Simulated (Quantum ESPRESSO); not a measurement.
## Workfunction calculation, with input and output: In (part 3 of 3)

Continued. System: In (slab, 6 atoms in the cell). Method: Kohn-Sham DFT of a periodic cell, PBE, PseudoDojo 0.4.1 SR PBE standard, no spin polarisation (Quantum ESPRESSO 7.5); cutoff 571.44 eV, 9×9×1 k-mesh, fermi-dirac of 0.05 eV. The structure derives from a Materials Project entry. The settings are looser than a standard set-up, so the numbers are not reference values.

Geometry of the input (Å; fractional positions):
```
3.3638  -0.0000  0.0000
-1.6819  2.9132  0.0000
0.0000  0.0000  28.4996
In 0.6667  0.3333  0.2632
In 0.0000  0.0000  0.3579
In 0.3333  0.6667  0.4526
In 0.0000  0.0000  0.5474
In 0.6667  0.3333  0.6421
In 0.0000  0.0000  0.7368
```

Output, continued:
```
   -10.6922 -10.6590 -10.6231 -10.5978 -10.5730 -10.5533 -10.5440 -10.5210
   -10.5166 -10.5039 -10.4921 -10.4744 -10.4419 -10.4058 -10.4036 -10.3351
   -10.3313 -10.3140 -10.2832 -10.2774 -10.2632 -10.2516 -10.2440 -10.2388
   -10.2265 -10.2187 -10.2107 -10.2061 -10.1727 -10.1432  -2.9498  -2.5661
    -1.9010  -0.9892   0.1120   1.2746   3.6908   3.7264   4.1515   4.7148
     5.2994   5.6667   6.6508   7.0667   7.7873   8.6758   8.8931   9.3183
     9.5441  10.0248  10.1218

          k = 0.4195 0.4037 0.0000 (  8640 PWs)   bands (ev):

   -10.6937 -10.6609 -10.6238 -10.5887 -10.5687 -10.5560 -10.5435 -10.5311
   -10.5209 -10.4961 -10.4869 -10.4755 -10.4573 -10.4262 -10.3917 -10.3359
   -10.3256 -10.3084 -10.2925 -10.2728 -10.2527 -10.2409 -10.2304 -10.2068
   -10.1945 -10.1806 -10.1635 -10.1468 -10.1340 -10.1149  -1.9888  -1.6082
    -0.9519  -0.0614   0.9842   1.9048   2.7597   2.9531   3.5240   4.2291
     4.9137   5.3649   6.1342   6.3759   7.0512   7.3398   7.8199   7.9381
     8.6261   9.1091   9.6523

          k = 0.4195 0.5651 0.0000 (  8656 PWs)   bands (ev):

   -10.6422 -10.6284 -10.6002 -10.5758 -10.5587 -10.5454 -10.5271 -10.5131
   -10.4898 -10.4721 -10.4490 -10.4433 -10.4354 -10.4283 -10.4150 -10.3527
   -10.3373 -10.3252 -10.2967 -10.2837 -10.2764 -10.2657 -10.2530 -10.2373
   -10.2286 -10.2132 -10.1879 -10.1614 -10.1432 -10.1194  -0.5918  -0.2247
     0.3894   1.1387   1.6238   1.7579   2.6590   2.8692   3.4102   3.8811
     4.1918   4.3434   5.0361   5.1913   5.7218   6.1971   6.4631   6.9685
     7.6544   8.1297   8.4353

          k = 0.4195 0.7266 0.0000 (  8592 PWs)   bands (ev):

   -10.6164 -10.6152 -10.5632 -10.5603 -10.5319 -10.5282 -10.4688 -10.4589
   -10.4520 -10.4049 -10.3940 -10.3882 -10.3515 -10.3505 -10.3432 -10.3385
   -10.3252 -10.3165 -10.3160 -10.3114 -10.3068 -10.3034 -10.2809 -10.2562
   -10.2234 -10.2125 -10.1946 -10.1581 -10.1577 -10.1497   0.8863   1.1188
     1.1348   1.2226   1.4499   1.7160   2.7187   2.8918   3.2396   3.2736
     3.6705   4.0903   4.2953   4.7308   5.0543   5.5573   5.8214   6.0914
     7.4636   8.2346   8.7351

          k = 0.4195 0.8881 0.0000 (  8656 PWs)   bands (ev):

   -10.6422 -10.6284 -10.6002 -10.5758 -10.5587 -10.5454 -10.5271 -10.5131
   -10.4898 -10.4721 -10.4490 -10.4433 -10.4354 -10.4283 -10.4150 -10.3527
   -10.3373 -10.3252 -10.2967 -10.2837 -10.2764 -10.2657 -10.2530 -10.2373
   -10.2286 -10.2132 -10.1879 -10.1614 -10.1432 -10.1194  -0.5918  -0.2247
     0.3894   1.1387   1.6238   1.7579   2.6590   2.8692   3.4102   3.8811
     4.1918   4.3434   5.0361   5.1913   5.7218   6.1971   6.4631   6.9685
     7.6544   8.1297   8.4353

          k = 0.4195-0.4037 0.0000 (  8640 PWs)   bands (ev):

   -10.6937 -10.6609 -10.6238 -10.5887 -10.5687 -10.5560 -10.5435 -10.5311
   -10.5209 -10.4961 -10.4869 -10.4755 -10.4573 -10.4262 -10.3917 -10.3359
   -10.3256 -10.3084 -10.2925 -10.2728 -10.2527 -10.2409 -10.2304 -10.2068
   -10.1945 -10.1806 -10.1635 -10.1468 -10.1340 -10.1149  -1.9888  -1.6082
    -0.9519  -0.0614   0.9842   1.9048   2.7597   2.9531   3.5240   4.2291
     4.9137   5.3649   6.1342   6.3759   7.0512   7.3398   7.8199   7.9381
     8.6261   9.1091   9.6519

          k = 0.4195-0.2422 0.0000 (  8654 PWs)   bands (ev):

   -10.6922 -10.6590 -10.6231 -10.5978 -10.5730 -10.5533 -10.5440 -10.5210
   -10.5166 -10.5039 -10.4921 -10.4744 -10.4419 -10.4058 -10.4036 -10.3351
   -10.3313 -10.3140 -10.2832 -10.2774 -10.2632 -10.2516 -10.2440 -10.2388
   -10.2265 -10.2187 -10.2107 -10.2061 -10.1727 -10.1432  -2.9498  -2.5661
    -1.9010  -0.9892   0.1120   1.2746   3.6908   3.7264   4.1515   4.7148
     5.2994   5.6667   6.6508   7.0667   7.7873   8.6758   8.8931   9.3183
     9.5441  10.0248  10.1218

          k = 0.4195-0.0807 0.0000 (  8671 PWs)   bands (ev):

   -10.6481 -10.6202 -10.5900 -10.5760 -10.5598 -10.5369 -10.5180 -10.5119
   -10.4976 -10.4911 -10.4784 -10.4591 -10.4469 -10.4181 -10.4083 -10.4016
   -10.3742 -10.3522 -10.3373 -10.3285 -10.3215 -10.2920 -10.2780 -10.2726
   -10.2536 -10.2415 -10.2140 -10.2044 -10.1847 -10.1535  -3.4322  -3.0478
    -2.3799  -1.4610  -0.3443   0.8549   3.3404   4.7054   5.4362   5.5873
     6.2595   6.6296   7.0690   7.5558   7.7018   8.1748   8.6420   8.7546
     9.1534   9.3907   9.6276

          k = 0.4195 0.0807 0.0000 (  8671 PWs)   bands (ev):

   -10.6481 -10.6202 -10.5900 -10.5760 -10.5598 -10.5369 -10.5180 -10.5119
   -10.4976 -10.4911 -10.4784 -10.4591 -10.4469 -10.4181 -10.4083 -10.4016
   -10.3742 -10.3522 -10.3373 -10.3285 -10.3215 -10.2920 -10.2780 -10.2726
   -10.2536 -10.2415 -10.2140 -10.2044 -10.1847 -10.1535  -3.4322  -3.0478
    -2.3799  -1.4610  -0.3443   0.8549   3.3404   4.7054   5.4362   5.5873
     6.2595   6.6296   7.0690   7.5558   7.7018   8.1748   8.6420   8.7546
     9.1534   9.3907   9.6276

          k = 0.5593 0.3229 0.0000 (  8592 PWs)   bands (ev):

   -10.7226 -10.6847 -10.6412 -10.6033 -10.5896 -10.5758 -10.5601 -10.5528
   -10.5358 -10.5255 -10.5096 -10.4765 -10.4761 -10.4250 -10.3992 -10.3017
   -10.2841 -10.2581 -10.2356 -10.2283 -10.1931 -10.1717 -10.1635 -10.1592
   -10.1492 -10.1329 -10.1216 -10.1174 -10.1089 -10.0923  -1.2801  -0.9087
    -0.2799   0.5110   1.0583   1.2413   1.9385   2.1869   2.9004   3.1716
     4.0193   5.0989   5.5958   6.8310   7.5576   8.3393   8.5737   8.7713
     9.4860   9.5351  10.1143

          k = 0.5593 0.4844 0.0000 (  8584 PWs)   bands (ev):

   -10.6942 -10.6632 -10.6275 -10.5895 -10.5700 -10.5625 -10.5442 -10.5378
   -10.5227 -10.5085 -10.4941 -10.4823 -10.4630 -10.4366 -10.3902 -10.3105
   -10.2754 -10.2692 -10.2498 -10.2233 -10.1975 -10.1952 -10.1682 -10.1602
   -10.1543 -10.1376 -10.1236 -10.1218 -10.1025 -10.0990  -0.3220  -0.0930
     0.1266   0.6354   0.7841   1.2040   1.8633   2.2428   2.8958   3.2753
     4.0489   4.3647   6.2633   6.5820   6.7621   7.1515   7.5237   7.8119
     8.3522   8.7963   9.3863

          k = 0.5593 0.6459 0.0000 (  8656 PWs)   bands (ev):

   -10.6422 -10.6284 -10.6002 -10.5758 -10.5587 -10.5454 -10.5271 -10.5131
   -10.4898 -10.4721 -10.4490 -10.4433 -10.4354 -10.4283 -10.4150 -10.3527
   -10.3373 -10.3252 -10.2967 -10.2837 -10.2764 -10.2657 -10.2530 -10.2373
   -10.2286 -10.2132 -10.1879 -10.1614 -10.1432 -10.1194  -0.5918  -0.2247
     0.3894   1.1387   1.6238   1.7579   2.6590   2.8692   3.4102   3.8811
     4.1918   4.3434   5.0361   5.1913   5.7218   6.1971   6.4631   6.9685
     7.6544   8.1297   8.4353

          k = 0.5593 0.8073 0.0000 (  8656 PWs)   bands (ev):

   -10.6422 -10.6284 -10.6002 -10.5758 -10.5587 -10.5454 -10.5271 -10.5131
   -10.4898 -10.4721 -10.4490 -10.4433 -10.4354 -10.4283 -10.4150 -10.3527
   -10.3373 -10.3252 -10.2967 -10.2837 -10.2764 -10.2657 -10.2530 -10.2373
   -10.2286 -10.2132 -10.1879 -10.1614 -10.1432 -10.1194  -0.5918  -0.2247
     0.3894   1.1387   1.6238   1.7579   2.6590   2.8692   3.4102   3.8811
     4.1918   4.3434   5.0361   5.1913   5.7218   6.1971   6.4631   6.9685
     7.6544   8.1297   8.4353

          k = 0.5593 0.9688 0.0000 (  8584 PWs)   bands (ev):

   -10.6942 -10.6632 -10.6275 -10.5895 -10.5700 -10.5625 -10.5442 -10.5378
   -10.5227 -10.5085 -10.4941 -10.4823 -10.4630 -10.4366 -10.3902 -10.3105
   -10.2754 -10.2692 -10.2498 -10.2233 -10.1975 -10.1952 -10.1682 -10.1602
   -10.1543 -10.1376 -10.1236 -10.1218 -10.1025 -10.0990  -0.3220  -0.0930
     0.1266   0.6354   0.7841   1.2040   1.8633   2.2428   2.8958   3.2753
     4.0489   4.3647   6.2633   6.5820   6.7621   7.1515   7.5237   7.8119
     8.3522   8.7963   9.3863

          k = 0.5593-0.3229 0.0000 (  8592 PWs)   bands (ev):

   -10.7226 -10.6847 -10.6412 -10.6033 -10.5896 -10.5758 -10.5601 -10.5528
   -10.5358 -10.5255 -10.5096 -10.4765 -10.4761 -10.4250 -10.3992 -10.3017
   -10.2841 -10.2581 -10.2356 -10.2283 -10.1931 -10.1717 -10.1635 -10.1592
   -10.1492 -10.1329 -10.1216 -10.1174 -10.1089 -10.0923  -1.2801  -0.9087
    -0.2799   0.5110   1.0583   1.2413   1.9385   2.1869   2.9004   3.1716
     4.0193   5.0989   5.5958   6.8310   7.5576   8.3393   8.5737   8.7713
     9.4860   9.5351  10.1143

          k = 0.5593-0.1615 0.0000 (  8640 PWs)   bands (ev):

   -10.6937 -10.6609 -10.6238 -10.5887 -10.5687 -10.5560 -10.5435 -10.5311
   -10.5209 -10.4961 -10.4869 -10.4755 -10.4573 -10.4262 -10.3917 -10.3359
   -10.3256 -10.3084 -10.2925 -10.2728 -10.2527 -10.2409 -10.2304 -10.2068
   -10.1945 -10.1806 -10.1635 -10.1468 -10.1340 -10.1149  -1.9888  -1.6082
    -0.9519  -0.0614   0.9842   1.9048   2.7597   2.9531   3.5240   4.2291
     4.9137   5.3649   6.1342   6.3759   7.0512   7.3398   7.8199   7.9381
     8.6261   9.1091   9.6523

          k = 0.5593 0.0000 0.0000 (  8651 PWs)   bands (ev):

   -10.6238 -10.6132 -10.5868 -10.5800 -10.5469 -10.5433 -10.5339 -10.5143
   -10.5038 -10.4888 -10.4462 -10.4434 -10.4328 -10.4212 -10.4137 -10.3897
   -10.3659 -10.3441 -10.3369 -10.3258 -10.3157 -10.2892 -10.2632 -10.2355
   -10.2176 -10.1944 -10.1616 -10.1438 -10.1333 -10.1100  -2.2287  -1.8465
    -1.1863  -0.2872   0.7844   1.8722   4.1030   4.1960   4.4761   4.6198
     5.0991   5.2315   5.6815   5.9413   6.4033   6.8555   7.3681   7.7768
     7.7954   8.5593   8.8301

          k = 0.5593 0.1615 0.0000 (  8640 PWs)   bands (ev):

   -10.6937 -10.6609 -10.6238 -10.5887 -10.5687 -10.5560 -10.5435 -10.5311
   -10.5209 -10.4961 -10.4869 -10.4755 -10.4573 -10.4262 -10.3917 -10.3359
   -10.3256 -10.3084 -10.2925 -10.2728 -10.2527 -10.2409 -10.2304 -10.2068
   -10.1945 -10.1806 -10.1635 -10.1468 -10.1340 -10.1149  -1.9888  -1.6082
    -0.9519  -0.0614   0.9842   1.9048   2.7597   2.9531   3.5240   4.2291
     4.9137   5.3649   6.1342   6.3759   7.0512   7.3398   7.8199   7.9381
     8.6261   9.1091   9.6520

     the Fermi energy is     4.2098 ev

!    total energy              =    -795.71196357 Ry
     estimated scf accuracy    <          5.6E-09 Ry
     smearing contrib. (-TS)   =      -0.00325974 Ry
     internal energy E=F+TS    =    -795.70870382 Ry

     The total energy is F=E-TS. E is the sum of the following terms:
     one-electron contribution =   -3952.18286342 Ry
     hartree contribution      =    2022.60766190 Ry
     xc contribution           =    -239.72512338 Ry
     ewald contribution        =    1373.59162102 Ry
     electric field correction =       0.00000004 Ry

     convergence has been achieved in  18 iterations

     Forces acting on atoms (cartesian axes, Ry/au):

     atom    1 type  1   force =    -0.00000031    0.00000037   -0.00841860
     atom    2 type  1   force =     0.00000005   -0.00000031    0.00337422
     atom    3 type  1   force =     0.00000034   -0.00000054   -0.00236527
     atom    4 type  1   force =     0.00000028    0.00000052    0.00350676
     atom    5 type  1   force =     0.00000003   -0.00000009   -0.00078319
     atom    6 type  1   force =    -0.00000038    0.00000005    0.00468607

     Total force =     0.011078     Total SCF correction =     0.000536

=------------------------------------------------------------------------------=
   JOB DONE.
=------------------------------------------------------------------------------=
```

File pp_potential.out:
```
This program is part of the open-source Quantum ESPRESSO suite
     for quantum simulation of materials; please cite
         "P. Giannozzi et al., J. Phys.:Condens. Matter 21 395502 (2009);
         "P. Giannozzi et al., J. Phys.:Condens. Matter 29 465901 (2017);
         "P. Giannozzi et al., J. Chem. Phys. 152 154105 (2020);
          URL
     in publications or presentations arising from this work. More details at

     ./tmp/pwscf.save/

     IMPORTANT: XC functional enforced from input :
     Exchange-correlation= PBE
                           (   1   4   3   4   0   0   0)
     Any further DFT definition will be discarded
     Please, verify this is what you really want

     G-vector sticks info
     --------------------
     sticks:   dense  smooth     PW     G-vecs:    dense   smooth      PW
     Sum         463     463    151                69085    69085   12745

     Using Slab Decomposition

     Adding external electric field

     Computed dipole along edir(3) :
        Dipole                0.0026 Ry au,          0.0065 Debye
        Dipole field          0.0000 Ry au,

        Potential amp.       -0.0018 Ry
        Total length         51.9661 bohr

     Calling punch_plot, plot_num =  11

     Adding external electric field

     Computed dipole along edir(3) :
        Dipole                0.0026 Ry au,          0.0065 Debye
        Dipole field          0.0000 Ry au,

        Potential amp.       -0.0018 Ry
        Total length         51.9661 bohr

     Writing data to file  potential.dat
     Reading data from file  potential.dat

     Writing data to be plotted to file potential.cube
     Plot Type: 3D                     Output format: Gaussian cube

=------------------------------------------------------------------------------=
   JOB DONE.
=------------------------------------------------------------------------------=
```

File pp_elf.out:
```
This program is part of the open-source Quantum ESPRESSO suite
     for quantum simulation of materials; please cite
         "P. Giannozzi et al., J. Phys.:Condens. Matter 21 395502 (2009);
         "P. Giannozzi et al., J. Phys.:Condens. Matter 29 465901 (2017);
         "P. Giannozzi et al., J. Chem. Phys. 152 154105 (2020);
          URL
     in publications or presentations arising from this work. More details at

     ./tmp/pwscf.save/

     IMPORTANT: XC functional enforced from input :
     Exchange-correlation= PBE
                           (   1   4   3   4   0   0   0)
     Any further DFT definition will be discarded
     Please, verify this is what you really want

     G-vector sticks info
     --------------------
     sticks:   dense  smooth     PW     G-vecs:    dense   smooth      PW
     Sum         463     463    151                69085    69085   12745

     Using Slab Decomposition

     Adding external electric field

     Computed dipole along edir(3) :
        Dipole                0.0026 Ry au,          0.0065 Debye
        Dipole field          0.0000 Ry au,

        Potential amp.       -0.0018 Ry
        Total length         51.9661 bohr

     Calling punch_plot, plot_num =   8
     Message from routine do_elf_kin:
     elf/kin + US not fully implemented
     Writing data to file  elf.dat
     Reading data from file  elf.dat

     Writing data to be plotted to file elf.cube
     Plot Type: 3D                     Output format: Gaussian cube

=------------------------------------------------------------------------------=
   JOB DONE.
=------------------------------------------------------------------------------=
```

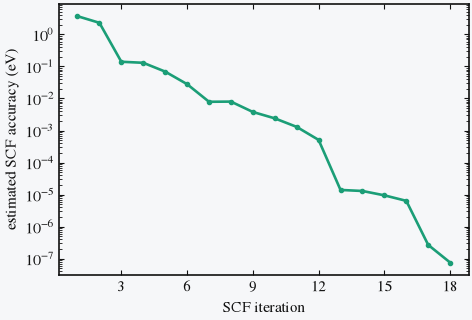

Fig. 1: Convergence of the self-consistent field: estimated SCF accuracy against the iteration. The field takes 18 iterations in all.

Results in brief:

| quantity | value |
| --- | --- |
| outcome | converged |
| electrons treated | 78 |
| free energy | −10826.2128 eV |
| work function, top face | 3.96 eV |
| work function, bottom face | 3.98 eV |
| Fermi energy of the self-consistent step | 4.210 eV |
| gap on the k-point mesh | none (metallic) |
| work function (upper face) | 3.96 eV |
| largest force (length of the vector) | 0.216 eV/Å |
| wall time | 5.9 min (CPU time 11 min) |
| peak memory | 0.56 GiB |

Remarks:

The settings depart from the standard set-up of this series, which can bear on the numbers. Notes on the run: negative rho.

Hardware used: 2 MPI ranks of Arm Neoverse V1. The host was shared with other jobs.
